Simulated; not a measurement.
**Run report: FeSi, geometry relaxation (part 1 of 2)**

FeSi (P2₁3, 8 atoms in the cell), computed with DFT PBEsol, scalar-relativistic, plane waves, PAW, no spin polarisation.

The structure derives from an entry of the Crystallography Open Database. Figures and captions count atoms from 1; the log counts them from 0 in places.

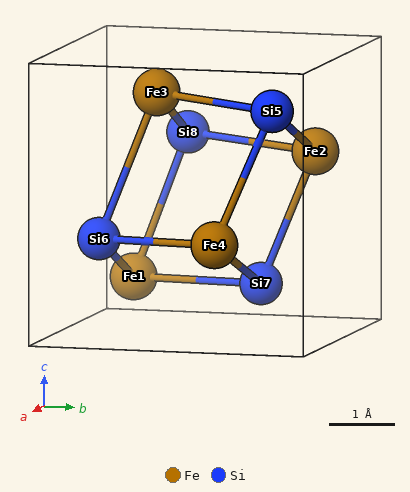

The starting structure (ball-and-stick view of the cell of the calculation, seen slightly off an axis; atoms are numbered from 1 in the order of the input).

**Key numbers**

| quantity | value |
| --- | --- |
| outcome | converged |
| space group (tolerance 0.01 Å) | P2₁3 (198) |
| electrons treated | 80 |
| free energy | −20286.5108 eV |
| Fermi energy | 17.232 eV |
| gap on the k-point mesh | 0.15 eV |
| pressure | 0.02 GPa |
| final volume | 85.37 Å³ |
| largest force (length of the vector) at the end | 0.001 eV/Å |
| final cell | a = 4.403 Å, b = 4.403 Å, c = 4.403 Å, α = 90.00°, β = 90.00°, γ = 90.00° |
| hardware | 2 threads of Arm Neoverse V1, 24 GiB of memory available, shared host |
| wall time | 50 s (CPU time 1.7 min) |
| peak memory | 0.44 GiB |

**Notes**

The run has no spin polarisation, so a magnetic state may lie lower.

**Input**
```yaml
crystal:
  lattice:
    - [4.4028615227, 0.0, 0.0]
    - [0.0, 4.4028615227, 0.0]
    - [0.0, 0.0, 4.4028615227]
  atoms:
    - { symbol: Fe, position: [0.1370360829, 0.1370360829, 0.1370360829] }
    - { symbol: Fe, position: [0.3629639171, 0.8629639171, 0.6370360829] }
    - { symbol: Fe, position: [0.6370360829, 0.3629639171, 0.8629639171] }
    - { symbol: Fe, position: [0.8629639171, 0.6370360829, 0.3629639171] }
    - { symbol: Si, position: [0.8411665561, 0.8411665561, 0.8411665561] }
    - { symbol: Si, position: [0.6588334439, 0.1588334439, 0.3411665561] }
    - { symbol: Si, position: [0.3411665561, 0.6588334439, 0.1588334439] }
    - { symbol: Si, position: [0.1588334439, 0.3411665561, 0.6588334439] }
basis:
  ecutwfc: 420
kpoints:
  mp_grid: { grid: [8, 8, 8] }
hamiltonian:
  xc: pbesol
scf:
  occupations: { method: gaussian, width: 0.01 }
output:
  forces: true
  stress: true
  eigenvalues: true
  write_density: true
  write_potential: true
  elf: true
  volumetric_format: npy
relax:
  adjacent_minimum: "off"
  f_tol: 0.005
  max_steps: 80
  cell: { stress_tol: 0.05 }
```

Command:
```bash
dft run input.yaml --threads 2 --pin off --max-ram 5120MiB --backend cpu --events-out ev --progress --plain --runs-dir out
```

**What the program printed**
```
Engine: dft, aarch64-unknown-linux-gnu
Pseudopotentials: kind: paw
Pseudopotential: Fe, paw, valence charge 16, recommended cutoff 420 eV (normal), Fe.paw
Pseudopotential: Si, paw, valence charge 4, recommended cutoff 420 eV (normal), Si.paw
Functional definition: PBEsol
  exchange = pbesol_x
  correlation = pbesol_c
Crystal: 8 atoms, lattice volume = 85.350 Å³
Basis set: ecut = 420 eV, 1743 PW (Γ), exchange–correlation on 60×60×60 points (8 copies of the dense FFT grid, shifted against one another)
Bands: 48, of which v1, the nominal top of the filled ones, is band 40 counted from 1 (39 counted from 0)
Symmetry: 12 space group operations
Space group: P213 (ITA 198), of the structure as read, at distance tolerance 4.4e-5 Å
k-points: 45 of 512 (time reversal used)
Non-local potential: Fe, projectors of the file, l = 0: 3, l = 1: 2, l = 2: 3, l = 3: 1
Non-local potential: Si, projectors of the file, l = 0: 2, l = 1: 2, l = 2: 2
PAW form: soft (Blöchl's): semilocal exchange-correlation on the pseudo side does not see the compensation charge
PAW frozen core: Fe, regenerated for the run's functional, and the local potential with it (the file was generated under x = pbe(κ = 0.804, μ = 0.2195149727645171), c = pbe(β = 0.06672455060314922))
PAW frozen core: Si, regenerated for the run's functional, and the local potential with it (the file was generated under x = pbe(κ = 0.804, μ = 0.2195149727645171), c = pbe(β = 0.06672455060314922))
PAW one-centre angular grid: Fe, 590 points (default); XC on 64 Gauss nodes
PAW one-centre angular grid: Si, 110 points (default); XC on 64 Gauss nodes
Initial density: superposition of atomic densities (neutral atoms: chi_scale 0, normalization atom), corrected by the library's trained network
Initial wavefunctions: pseudopotential atomic-orbital guess
Functional: x = pbesol(κ = 0.804, μ = 0.12345679012345678), c = pbesol(β = 0.046)
SCF iter   1: F=—  HF=-20286.550028 eV  |F-HF|=—  |Δ(HF+E_count)|=         —  Δρ=1.91e-2  dr2=1.60e-1  ethr=1.77e-3  ⟨swp⟩=6.4  Hψ=8319  notcnv=0
preconditioner: auto → Resta (q_TF=auto, 2.699 Å⁻¹)  ε∞=22.3  [insulator: Δε(μ)=0.180 eV  Ē_g=6.029 eV  σ=0.010 eV  W_gap=1.00  n_scr=26 (ndim 8)  ℏωp=27.8 eV  f_vac=0.000  D(μ)=0.00/eV (n_scr^D=0)  ε∞_Penn≈22.3]
SCF iter   2: F=—  HF=-20286.514288 eV  |F-HF|=—  |Δ(HF+E_count)|=   3.57e-2  Δρ=5.53e-3  dr2=1.28e-2  ethr=2.00e-4  ⟨swp⟩=2.9  Hψ=3478  notcnv=0  defer=138
SCF iter   3: F=—  HF=-20286.510925 eV  |F-HF|=—  |Δ(HF+E_count)|=   3.36e-3  Δρ=1.19e-3  dr2=8.87e-4  ethr=1.60e-5  ⟨swp⟩=2.0  Hψ=2988  notcnv=0  defer=138
SCF iter   4: F=—  HF=-20286.510704 eV  |F-HF|=—  |Δ(HF+E_count)|=   2.21e-4  Δρ=3.26e-4  dr2=8.04e-5  ethr=1.11e-6  ⟨swp⟩=2.1  Hψ=3318  notcnv=0  defer=138
SCF iter   5: F=—  HF=-20286.510704 eV  |F-HF|=—  |Δ(HF+E_count)|=   4.46e-7  Δρ=8.07e-5  dr2=4.20e-6  ethr=1.00e-7  ⟨swp⟩=2.0  Hψ=2933  notcnv=0  defer=138
SCF iter   6: F=—  HF=-20286.510703 eV  |F-HF|=—  |Δ(HF+E_count)|=   1.08e-6  Δρ=2.14e-5  dr2=2.99e-7  ethr=5.26e-9  ⟨swp⟩=2.0  Hψ=2997  notcnv=0  defer=138
SCF iter   7: F=-20286.510703 eV  HF=-20286.510703 eV  |F-HF|=1.55e-8  |Δ(HF+E_count)|=   7.67e-9  Δρ=5.04e-6  dr2=1.78e-8  ethr=1.25e-10  ⟨swp⟩=12.2  Hψ=14530  notcnv=0
SCF 1 converged in 7 iterations: F = -20286.510703 eV  dr2 = 1.78e-8
  greatest PAW one-centre occupation: 1.000 electrons in one spin orbital (limit 2), on the Fe atom at site 1 (counted from 0), in its partial waves of l = 1
relax step   1: F+E_penalty+E_count = -20286.51070264 eV  Δ(F+E_penalty+E_count) = +0.000e0 eV  max|allowed force component| = 1.162e-2 eV/Å  Δτ_max = 0.0000 Å  P = +0.027 GPa  Ω = 85.350 Å³  (7 SCF iters, dr2 threshold 1.00e-7 eV, accepted)
Crystal: 8 atoms, lattice volume = 85.363 Å³
Initial density: handed on by an earlier stage of this run
Initial wavefunctions: those handed on with the density
iter 1 solved again at ethr=6.50e-9 eV; its pass at ethr=3.10e-3 eV (dr2=5.20e-6 eV) is discarded
SCF iter   1: F=—  HF=-20286.510740 eV  |F-HF|=—  |Δ(HF+E_count)|=         —  Δρ=1.32e-4  dr2=5.20e-6  ethr=6.50e-9  ⟨swp⟩=2.1  Hψ=8398  notcnv=0
preconditioner: auto → Resta (q_TF=auto, 2.699 Å⁻¹)  ε∞=22.6  [insulator: Δε(μ)=0.149 eV  Ē_g=5.995 eV  σ=0.010 eV  W_gap=1.00  n_scr=26 (ndim 8)  ℏωp=27.8 eV  f_vac=0.000  D(μ)=0.00/eV (n_scr^D=0)  ε∞_Penn≈22.6]
SCF iter   2: F=—  HF=-20286.510747 eV  |F-HF|=—  |Δ(HF+E_count)|=   6.62e-6  Δρ=6.94e-5  dr2=1.65e-6  ethr=6.50e-9  ⟨swp⟩=1.0  Hψ=2160  notcnv=0
SCF iter   3: F=—  HF=-20286.510746 eV  |F-HF|=—  |Δ(HF+E_count)|=   4.21e-7  Δρ=8.98e-6  dr2=6.39e-8  ethr=2.06e-9  ⟨swp⟩=2.6  Hψ=3715  notcnv=0
iter 4 did not close the SCF: its close was put off for the readings that it lacked (scf_convergence_deferred on its scf_iter line)
SCF iter   4: F=-20286.510746 eV  HF=-20286.510746 eV  |F-HF|=5.40e-9  |Δ(HF+E_count)|=   1.98e-8  Δρ=3.59e-6  dr2=6.91e-9  ethr=7.98e-11  ⟨swp⟩=2.0  Hψ=3236  notcnv=0
iter 5 did not close the SCF: its close was put off for the readings that it lacked (scf_convergence_deferred on its scf_iter line)
SCF iter   5: F=-20286.510746 eV  HF=-20286.510746 eV  |F-HF|=4.73e-11  |Δ(HF+E_count)|=  9.82e-10  Δρ=7.23e-7  dr2=2.09e-10  ethr=8.64e-12  ⟨swp⟩=2.1  Hψ=2902  notcnv=0
SCF iter   6: F=-20286.510746 eV  HF=-20286.510746 eV  |F-HF|=2.18e-11  |Δ(HF+E_count)|=  3.64e-12  Δρ=2.26e-7  dr2=3.40e-11  ethr=1.00e-12  ⟨swp⟩=5.0  Hψ=10257  notcnv=0
SCF 2 converged in 6 iterations: F = -20286.510746 eV  dr2 = 3.40e-11
relax step   2: F+E_penalty+E_count = -20286.51074632 eV  Δ(F+E_penalty+E_count) = -4.369e-5 eV  max|allowed force component| = 7.510e-3 eV/Å  Δτ_max = 0.0005 Å  P = +0.008 GPa  Ω = 85.363 Å³  energy of the carried Pulay correction = -7.242e-6 eV  (6 SCF iters, accepted)
Crystal: 8 atoms, lattice volume = 85.375 Å³
iter 1 solved again at ethr=3.19e-8 eV; its pass at ethr=3.10e-3 eV (dr2=2.55e-5 eV) is discarded
SCF iter   1: F=—  HF=-20286.510770 eV  |F-HF|=—  |Δ(HF+E_count)|=         —  Δρ=3.03e-4  dr2=2.56e-5  ethr=3.19e-8  ⟨swp⟩=2.0  Hψ=8285  notcnv=0
preconditioner: auto → Resta (q_TF=auto, 2.699 Å⁻¹)  ε∞=22.6  [insulator: Δε(μ)=0.150 eV  Ē_g=5.995 eV  σ=0.010 eV  W_gap=1.00  n_scr=26 (ndim 8)  ℏωp=27.8 eV  f_vac=0.000  D(μ)=0.00/eV (n_scr^D=0)  ε∞_Penn≈22.6]
SCF iter   2: F=—  HF=-20286.510769 eV  |F-HF|=—  |Δ(HF+E_count)|=   7.19e-7  Δρ=1.61e-4  dr2=8.90e-6  ethr=3.19e-8  ⟨swp⟩=1.0  Hψ=2160  notcnv=0
SCF iter   3: F=—  HF=-20286.510776 eV  |F-HF|=—  |Δ(HF+E_count)|=   6.83e-6  Δρ=1.21e-5  dr2=1.26e-7  ethr=1.11e-8  ⟨swp⟩=2.3  Hψ=3442  notcnv=0
SCF iter   4: F=—  HF=-20286.510780 eV  |F-HF|=—  |Δ(HF+E_count)|=   3.82e-6  Δρ=5.13e-6  dr2=1.21e-8  ethr=1.57e-10  ⟨swp⟩=2.0  Hψ=3241  notcnv=0
iter 5 did not close the SCF: its close was put off for the readings that it lacked (scf_convergence_deferred on its scf_iter line)
SCF iter   5: F=-20286.510780 eV  HF=-20286.510780 eV  |F-HF|=1.07e-9  |Δ(HF+E_count)|=   1.35e-9  Δρ=1.68e-6  dr2=1.50e-9  ethr=1.51e-11  ⟨swp⟩=2.6  Hψ=3579  notcnv=0
SCF iter   6: F=-20286.510780 eV  HF=-20286.510780 eV  |F-HF|=1.02e-10  |Δ(HF+E_count)|=  1.93e-10  Δρ=4.92e-7  dr2=1.29e-10  ethr=1.87e-12  ⟨swp⟩=4.3  Hψ=11080  notcnv=0
SCF 3 converged in 6 iterations: F = -20286.510780 eV  dr2 = 1.29e-10
  greatest PAW one-centre occupation: 1.000 electrons in one spin orbital (limit 2), on the Fe atom at site 3 (counted from 0), in its partial waves of l = 1
relax step   3: F+E_penalty+E_count = -20286.51077997 eV  Δ(F+E_penalty+E_count) = -3.365e-5 eV  max|allowed force component| = 3.855e-4 eV/Å  Δτ_max = 0.0009 Å  P = +0.016 GPa  Ω = 85.375 Å³  energy of the carried Pulay correction = -1.348e-5 eV  (6 SCF iters, dr2 threshold 3.53e-9 eV, accepted)
Initial wavefunctions: pseudopotential atomic-orbital guess (no wavefunctions were taken with the density)
iter 1 solved again at ethr=5.49e-7 eV; its pass at ethr=3.10e-3 eV (dr2=4.39e-4 eV) is discarded
SCF iter   1: F=—  HF=-20286.510772 eV  |F-HF|=—  |Δ(HF+E_count)|=         —  Δρ=2.04e-6  dr2=1.01e-9  ethr=5.49e-7  ⟨swp⟩=3.1  Hψ=13971  notcnv=0
eigensolver tolerance schedule: the retry pair's looser diagonalisation over-reported the residual by 437070.61 of it (diagonalisation noise at an unbounded share of the residual, at the tolerance the schedule requests for it); recorded, not acted on — ethr = c·dr2/N_el stays at c = 1.0e-1
SCF iter   2: F=—  HF=-20286.510780 eV  |F-HF|=—  |Δ(HF+E_count)|=   7.64e-6  Δρ=9.35e-7  dr2=2.94e-10  ethr=1.26e-12  ⟨swp⟩=3.7  Hψ=6186  notcnv=0
SCF iter   3: F=—  HF=-20286.510780 eV  |F-HF|=—  |Δ(HF+E_count)|=  2.91e-11  Δρ=6.39e-7  dr2=1.36e-10  ethr=1.00e-12  ⟨swp⟩=1.0  Hψ=2160  notcnv=0
iter 4 did not close the SCF: its close was put off for the readings that it lacked (scf_convergence_deferred on its scf_iter line)
SCF iter   4: F=-20286.510780 eV  HF=-20286.510780 eV  |F-HF|=3.64e-12  |Δ(HF+E_count)|=  2.18e-11  Δρ=1.57e-7  dr2=1.15e-11  ethr=1.00e-12  ⟨swp⟩=1.0  Hψ=2160  notcnv=0
iter 5 did not close the SCF: its close was put off for the readings that it lacked (scf_convergence_deferred on its scf_iter line)
SCF iter   5: F=-20286.510780 eV  HF=-20286.510780 eV  |F-HF|=3.64e-12  |Δ(HF+E_count)|=    0.00e0  Δρ=4.89e-8  dr2=1.08e-12  ethr=1.00e-12  ⟨swp⟩=1.0  Hψ=2160  notcnv=0
iter 6 did not close the SCF: its close was put off for the readings that it lacked (scf_convergence_deferred on its scf_iter line)
SCF iter   6: F=-20286.510780 eV  HF=-20286.510780 eV  |F-HF|=3.64e-12  |Δ(HF+E_count)|=  3.64e-12  Δρ=3.51e-8  dr2=3.62e-13  ethr=1.00e-12  ⟨swp⟩=1.0  Hψ=2160  notcnv=0
iter 7 did not close the SCF: its close was put off for the readings that it lacked (scf_convergence_deferred on its scf_iter line)
SCF iter   7: F=-20286.510780 eV  HF=-20286.510780 eV  |F-HF|=0.00e0  |Δ(HF+E_count)|=  3.64e-12  Δρ=2.06e-8  dr2=1.23e-13  ethr=1.00e-12  ⟨swp⟩=1.0  Hψ=2160  notcnv=0
SCF iter   8: F=-20286.510780 eV  HF=-20286.510780 eV  |F-HF|=0.00e0  |Δ(HF+E_count)|=    0.00e0  Δρ=1.10e-8  dr2=3.17e-14  ethr=1.00e-12  ⟨swp⟩=2.0  Hψ=6238  notcnv=0
SCF 4 converged in 8 iterations: F = -20286.510780 eV  dr2 = 3.17e-14
relax step   4: F+E_penalty+E_count = -20286.51077997 eV  Δ(F+E_penalty+E_count) = -6.912e-11 eV  max|allowed force component| = 3.875e-4 eV/Å  Δτ_max = 0.0000 Å  P = +0.016 GPa  Ω = 85.375 Å³  stress off target by 1.64e-2 GPa  SCF on the basis re-selected at this cell (its energy is not comparable with the rows above)  (8 SCF iters)
```

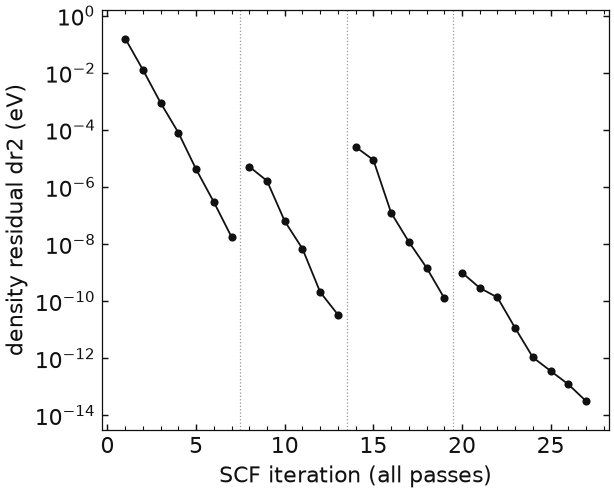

Convergence of the self-consistent field: density residual dr2 against the SCF iteration. The dotted lines part the SCF passes of the relaxation: geometry steps, rejected trials and re-solves on a re-selected basis. The passes take 7, 6, 6 and 8 iterations.

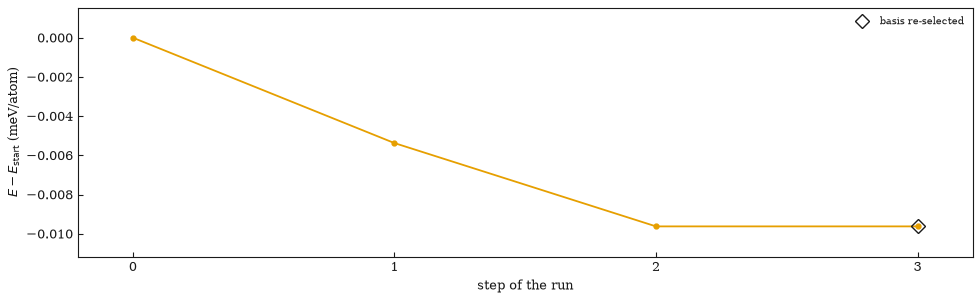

Progress of the relaxation, step by step (the first geometry is step 0 here and step 1 in the log). The energy falls by next to nothing (0.0 meV per atom) in 2 geometry steps. The largest force component goes from 0.012 to 0.00039 eV/Å. Pressure: 0.03 GPa at the start and 0.02 GPa at the end. No atom moves by more than 0.005 Å. The cell stays as it was. The space group stays P2_13 (No. 198). A last SCF at the same geometry on a re-selected plane-wave basis shifts the energy by next to nothing (0.0 meV per atom). (Atoms are counted from 1 in the order of the input.)
